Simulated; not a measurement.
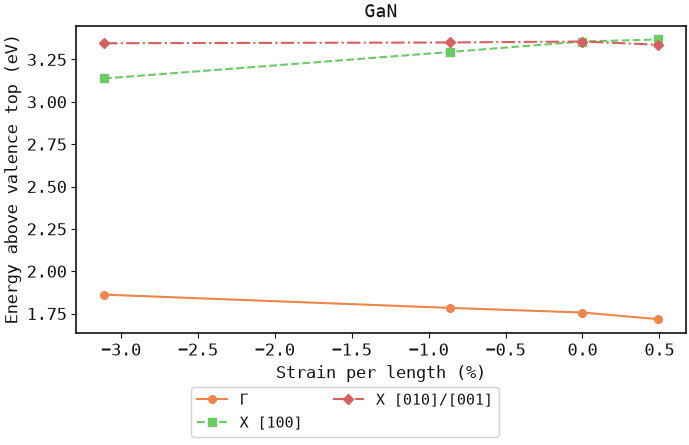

Lowest conduction level at each named k point, counted from the valence-band top at Γ.

System: zincblende GaN, space group F-43m (No. 216), 2 atoms in the primitive cell, relaxed with r2SCAN; unstrained, cubic a = 4.498 Å. The cell is strained along x with the other two lengths held; symmetry fixes the atoms. Points keep the names of the unstrained cell; those that the strain makes unlike carry their directions on the cubic axes x, y, z. PBE, built-in PAW set, no spin polarisation, no spin-orbit coupling, 10×10×10 k mesh, 420 eV cutoff, Fermi-Dirac smearing of 0.02 eV.

How does the strain split the X points of the conduction band?

Unstrained, the X points are equivalent. At −3.11 % the lowest conduction level is 3.14 eV at X [100] and 3.35 eV at X [010]/[001] above the valence top, a splitting of 0.21 eV, or 67 meV for each 1 % of strain on average.

Which of these conduction levels is lowest, and does that change?

The lowest is the one at Γ, over the whole range, so among these points the gap stays direct.

The values:
| strain | Γ (eV) | X [100] (eV) | X [010]/[001] (eV) |
| --- | --- | --- | --- |
| −3.11 % | 1.86 | 3.14 | 3.35 |
| −0.86 % | 1.78 | 3.29 | 3.35 |
| 0 % | 1.76 | 3.36 | 3.36 |
| +0.49 % | 1.72 | 3.37 | 3.34 |

The strain splits the threefold valence top at Γ, and levels count from its highest part. LDA, GGA and most meta-GGA functionals understate gaps. The usual form of GaN is wurtzite.

Run times: 4 timed runs behind this (PBE single point; inputs of 2 atoms) took 0.56 to 2.1 s of wall time each, on 4 threads of Arm Neoverse N1 or Arm Neoverse V2. Launch command of the longest: `dft run input.yaml --threads 4 --pin off --max-ram 3686MiB --backend cpu --events-out ev --progress --plain --runs-dir out`. The hosts were shared with other jobs. The program was a development build.
